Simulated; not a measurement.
GdTaO$_{4}$: band-structure calculation (part 1 of 2)

The run: band-structure calculation of GdTaO$_{4}$ (P2/c, 12 atoms in the cell). Method and program: DFT r2SCAN, scalar-relativistic, plane waves, PAW, spin-polarised.

The structure derives from an entry of the Crystallography Open Database. Figures and captions count atoms from 1; the log counts them from 0 in places.

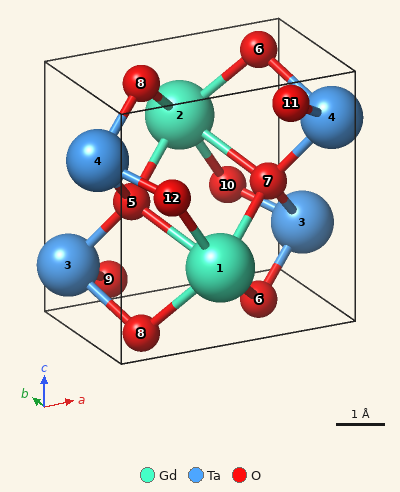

The structure as given in the input (ball-and-stick view of the cell of the calculation, seen slightly off an axis; atoms are numbered from 1 in the order of the input).

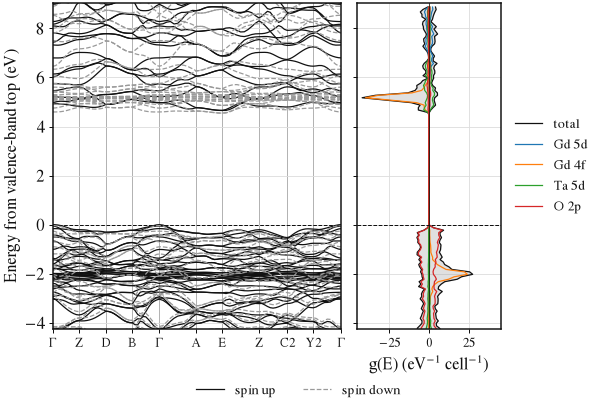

Band structure along Γ–Z–D–B–Γ–A–E–Z–C2–Y2–Γ and density of states (projected on Löwdin-orthogonalised atomic shells), with energies from the valence-band top. There is a gap of 4.55 eV on this path, indirect, from Γ to E.

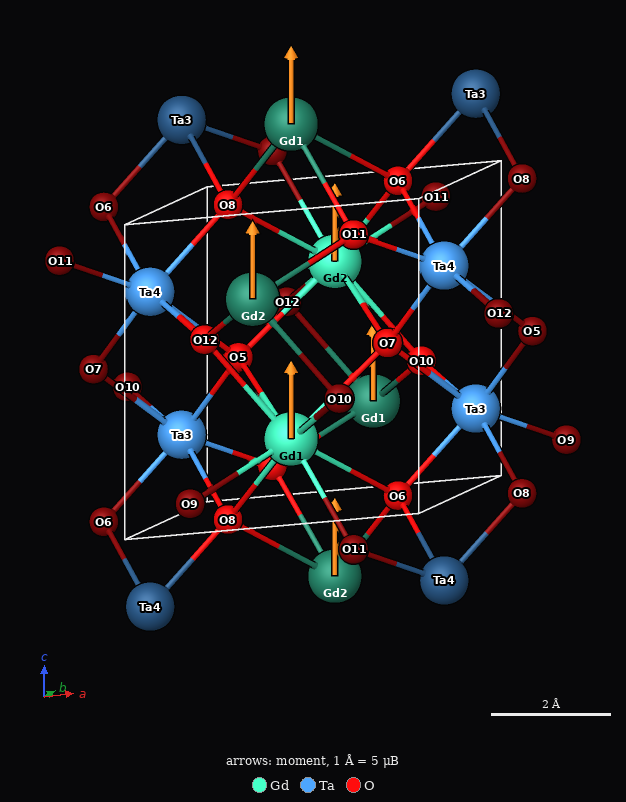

Magnetic moments of the sites as orange arrows (ball-and-stick view of the cell of the calculation, seen slightly off an axis; neighbours outside the cell are drawn fainter; atoms are numbered from 1 in the order of the input); small moments hardly show. The run is collinear, so the axis drawn is arbitrary. Site moments: Gd1, Gd2 (6.87 μB). They are counted near the atoms and needn't add up to the moment of the cell.

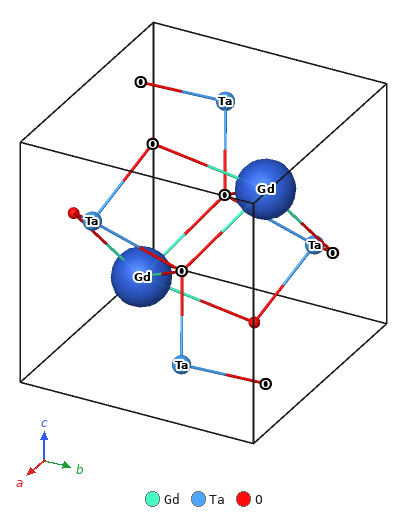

Isosurface of the spin density at +2 e/Å³ (blue), seen at an oblique angle. Sticks mark near contacts. The outline is the cell set on symmetry axes. The cell of the calculation (12 atoms) carries 14.0 μB net. The fields are those of the smooth PAW valence density.

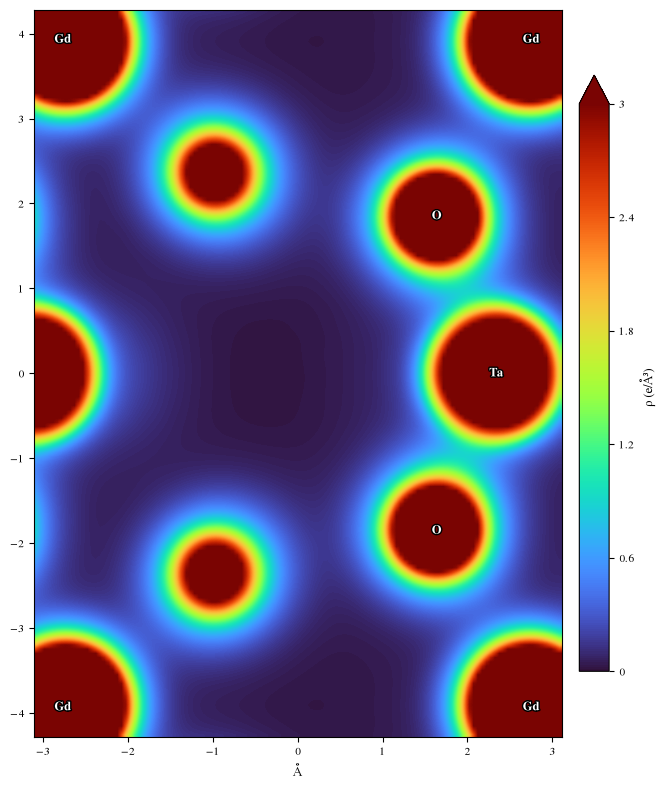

Valence charge density (pseudo) on the (101) plane of the conventional cell. The section cuts through Gd, Ta and O sites. Ta–O (1.98 Å): ρ is about 0.92 e/Å³ halfway. Gd–O (2.36 Å): the density is about 0.41 e/Å³ at the midpoint. Away from the nuclei the density in this plane falls to 0.02 e/Å³ at its lowest.

The input and output of the run follow.

**Input**
```yaml
crystal:
  lattice:
    - [5.1324098497, 0.0, 0.6016688568]
    - [0.0, 5.5161769586, 0.0]
    - [-0.0003958125, 0.0, 5.3561904849]
  atoms:
    - { symbol: Gd, position: [0.5, 0.234164299, 0.25], spin: 7.56 }
    - { symbol: Gd, position: [0.5, 0.765835701, 0.75], spin: 7.56 }
    - { symbol: Ta, position: [0.0, 0.6912257193, 0.25] }
    - { symbol: Ta, position: [0.0, 0.3087742807, 0.75] }
    - { symbol: O, position: [0.2286728056, 0.5630168415, 0.4921697404] }
    - { symbol: O, position: [0.7713271944, 0.5630168415, 0.0078302596] }
    - { symbol: O, position: [0.7713271944, 0.4369831585, 0.5078302596] }
    - { symbol: O, position: [0.2286728056, 0.4369831585, 0.9921697404] }
    - { symbol: O, position: [0.2465903409, 0.9121974269, 0.1040674254] }
    - { symbol: O, position: [0.7534096591, 0.9121974269, 0.3959325746] }
    - { symbol: O, position: [0.7534096591, 0.0878025731, 0.8959325746] }
    - { symbol: O, position: [0.2465903409, 0.0878025731, 0.6040674254] }
basis:
  ecutwfc: 500
  ecutrho_ratio: 4
kpoints:
  mp_grid: { grid: [4, 4, 4] }
  band_path:
    path:
      - [0.0, 0.0, 0.0]
      - [0.0, -0.5, 0.0]
      - [0.0, -0.5, -0.5]
      - [0.0, 0.0, -0.5]
      - [0.0, 0.0, 0.0]
      - [-0.5, 0.0, -0.5]
      - [-0.5, -0.5, -0.5]
      - [0.0, -0.5, 0.0]
      - [-0.5, -0.5, 0.0]
      - [-0.5, 0.0, 0.0]
      - [0.0, 0.0, 0.0]
    npoints: 10
hamiltonian:
  xc: r2scan
scf:
  occupations: { method: gaussian, width: 0.05 }
  n_extra_bands: 46
output:
  forces: true
  stress: true
  eigenvalues: true
  populations: true
  hubbard: { sites: [{ species: Gd, l: f }] }
  dos: { projected: true, de: 0.02, nscf_kmesh: { grid: [6, 6, 6] } }
  bader: false
  write_density: true
  write_potential: true
  elf: true
  volumetric_format: npy
magnetization:
  spin_polarized: true
checkpoint:
  read: start.run
  write: ck
  compress: false
  write_wavefunctions: false
  write_every: 100000
```

Launched with:
```bash
dft run input.yaml --threads 4 --pin off --max-ram 8192MiB --backend cpu --events-out ev --progress --plain --runs-dir out
```

**Log**
```
Gd: projections on atomic orbitals take those of the free atom [Kr 4d10] 4f7 5s2 5p6 5d1 6s2, of charge +0.00 (hamiltonian.pseudopotentials.projection_atoms); the dataset's partial waves leave at most 2.5e-4 of an orbital's norm unspanned inside its sphere
scf.n_extra_bands = 46 over 55 filled bands (N_el = 110.0): the run solves 101 bands
Engine: dft, x86_64-unknown-linux-gnu
Pseudopotentials: kind: paw
Pseudopotential: Gd, paw, valence charge 18, recommended cutoff 500 eV (meta_gga), Gd.paw
Pseudopotential: Ta, paw, valence charge 13, recommended cutoff 500 eV (meta_gga), Ta.paw
Pseudopotential: O, paw, valence charge 6, recommended cutoff 500 eV (meta_gga), O.paw
Functional definition: r2SCAN
  parameter k0 = 0.174
  parameter k1 = 0.065
  parameter a1 = 4.9479
  exchange = r2scan_x(k0 = k0, k1 = k1, a1 = a1)
  correlation = r2scan_c
Crystal: 12 atoms, lattice volume = 151.642 Å³
Basis set: ecut = 500 eV, 3851 PW (Γ), exchange–correlation on 160×180×160 points (64 copies of the dense FFT grid, shifted against one another)
Bands: 101, of which v1, the nominal top of the filled ones, is band 55 counted from 1 (54 counted from 0)
Symmetry: 4 space group operations
Space group: P2/c (ITA 13), of the structure as read, at distance tolerance 5.3e-5 Å
Magnetic group: BNS 13.65 (UNI 72), of the structure as read, at distance tolerance 5.3e-5 Å
k-points: 30 of 64
Non-local potential: Gd, projectors of the file, l = 0: 3, l = 1: 2, l = 2: 2, l = 3: 3
Non-local potential: Ta, projectors of the file, l = 0: 3, l = 1: 2, l = 2: 2, l = 3: 1
Non-local potential: O, projectors of the file, l = 0: 2, l = 1: 2, l = 2: 1
PAW form: soft (Blöchl's): semilocal exchange-correlation on the pseudo side does not see the compensation charge
PAW frozen core: Gd, regenerated for the run's functional (the file was generated under x = pbe(κ = 0.804, μ = 0.2195149727645171), c = pbe(β = 0.06672455060314922))
PAW frozen core: Ta, regenerated for the run's functional (the file was generated under x = pbe(κ = 0.804, μ = 0.2195149727645171), c = pbe(β = 0.06672455060314922))
PAW frozen core: O, regenerated for the run's functional (the file was generated under x = pbe(κ = 0.804, μ = 0.2195149727645171), c = pbe(β = 0.06672455060314922))
PAW one-centre angular grid: Gd, 2702 points (default); XC on 224 Gauss nodes
PAW one-centre angular grid: Ta, 590 points (default); XC on 160 Gauss nodes
PAW one-centre angular grid: O, 302 points (default); XC on 160 Gauss nodes
Initial density: read from a saved state, or passed on in memory by an earlier SCF of this step, an earlier step, the calling program or the single point that the run made first
Stability of the state it starts from, as read at its close in the collinear treatment: not read, because the mixer in use, unlike msr1, does not test its closes by its own steps (another_mixer); its run was given moments
Starting moments: Σ|m| = 15.12 μB on 2 of 12 sites; this step starts from the density that it was given
Initial wavefunctions: pseudopotential atomic-orbital guess
Functional: x = r2scan, c = r2scan; τ floored in thin density (d = 2e-4 eV/Å³)
iter 1 solved again at ethr=8.29e-9 eV; its pass at ethr=3.10e-3 eV (dr2=9.11e-6 eV) is discarded
SCF iter   1: F=—  HF=-43151.120532 eV  |F-HF|=—  |Δ(HF+E_count)|=         —  Δρ=3.82e-7 (↑3.28e-7 ↓3.82e-7)  dr2=3.88e-10  dr2_τ=3.22e-11  dr2_m=7.70e-12  M=14.000 μB ∫|m|=14.125 μB  β_m=1.20  ethr=8.29e-9  ⟨swp⟩=4.0  Hψ=47037  notcnv=0
preconditioner: auto → Resta (q_TF=auto, 2.586 Å⁻¹)  ε∞=3.5  [insulator: Δε(μ)=4.547 eV  Ē_g=18.087 eV  σ=0.050 eV  W_gap=1.00  n_scr=38 (ndim 8)  ℏωp=28.6 eV  f_vac=0.036  D(μ)=0.00/eV (n_scr^D=0)  ε∞_Penn≈3.5]
spin=Collinear: Resta preconditioning applied to the charge; magnetization (m = ρ↑ − ρ↓) channel mixes plain (no charge-response kernel on spin).
SCF iter   2: F=-43151.120532 eV  HF=-43151.120532 eV  |F-HF|=1.16e-10  |Δ(HF+E_count)|=   9.68e-8  Δρ=2.53e-7 (↑2.38e-7 ↓2.53e-7)  dr2=1.89e-10  dr2_τ=1.69e-11  dr2_m=1.52e-12  M=14.000 μB ∫|m|=14.125 μB  ethr=1.00e-12  ⟨swp⟩=11.0  Hψ=32018  notcnv=0
SCF 1 converged in 2 iterations: F = -43151.120532 eV  dr2 = 1.89e-10
  greatest PAW one-centre occupation: 0.998 electrons in one spin orbital (limit 2), on the Ta atom at site 3 (counted from 0), in its partial waves of l = 0
this state was not tested for a lower state beside it, because the mixer in use, unlike msr1, does not test its closes by its own steps (another_mixer; see scf.mixing.algorithm and scf.lower_state_search)
NSCF: frozen V_eff on 101 k-points
NSCF: frozen V_eff on 80 k-points
SCF converged after 2 iterations
Magnetization: 14.0000 μB (62.0000 up, 48.0000 down)
Absolute magnetization: 14.1263 μB (∫|ρ↑−ρ↓|, with the PAW one-centre terms)
Spin contamination: 0.0209 ħ² per cell (⟨S²⟩ above its minimum at these occupations)
Per-site moments (μB) at R_I (Å): [(6.871349774399393, 0.957252098341785), (6.871349774399395, 0.9572520983417854), (0.0008329745389829405, 0.770470024649858), (0.0008329745389827752, 0.7704700246498579), (-0.005574854189122749, 0.8183441522650595), (-0.005574854189123243, 0.8183441522650596), (-0.005574854189122858, 0.8183441522650596), (-0.005574854189122891, 0.8183441522650599), (-0.007222250280105701, 0.7704700246498581), (-0.007222250280105706, 0.770470024649858), (-0.007222250280105562, 0.7704700246498579), (-0.007222250280105513, 0.7704700246498579)]
Free energy (F): -43151.120532 eV
Harris-Foulkes:  -43151.120532 eV  (|F-HF|=1.16e-10)
Internal energy: -43151.120532 eV  (E = F + TS)
E sigma→0 (E₀):  -43151.120532 eV
Fermi energy:    12.434114 eV
--- Per-component energies (eV) ---
  E_band       = -389.264254
  E_kinetic    = 2950.255387
  E_local      = -7892.500122  (includes V_loc(G=0)·N_el)
  E_nonlocal   = 979.671252
  E_hartree    = 3027.954288
  E_xc         = -1452.183243
  E_vxc        = -1860.854595  (∫ρ·V_xc dr)
  E_paw        = -31063.608825  (= ΣΔE_a)
  E_vpaw       = -728.510721  (= ΣTr[D̂ρ^β])
  E_aug_tail   = 0.008337  (compensation charges beyond the density's cutoff)
  E_vtau       = 106.757231  (kinetic-family band-sum trace: ∫τ·v_τ [+ j·A + Jᵃ·Aᵃ] dr)
  E_ewald      = -9699.628169
  E_core_change = -1.089437  (= ΣΔE_core)
  E_smearing   = -0.000000  (= −TS)
  E_closure    = -0.000000  (closes the sum)
  Σ components = -43151.120532   (vs F -43151.120532, Δ=0.00e0)
```

Timing: the run behind this (12 atoms in its input, 2 SCF iterations) took 89 s of wall time on 4 threads of Intel Xeon Platinum 8259CL (Skylake/Cascade Lake), with a peak memory of 2.2 GiB. The host was shared with other jobs. The program was a development build.
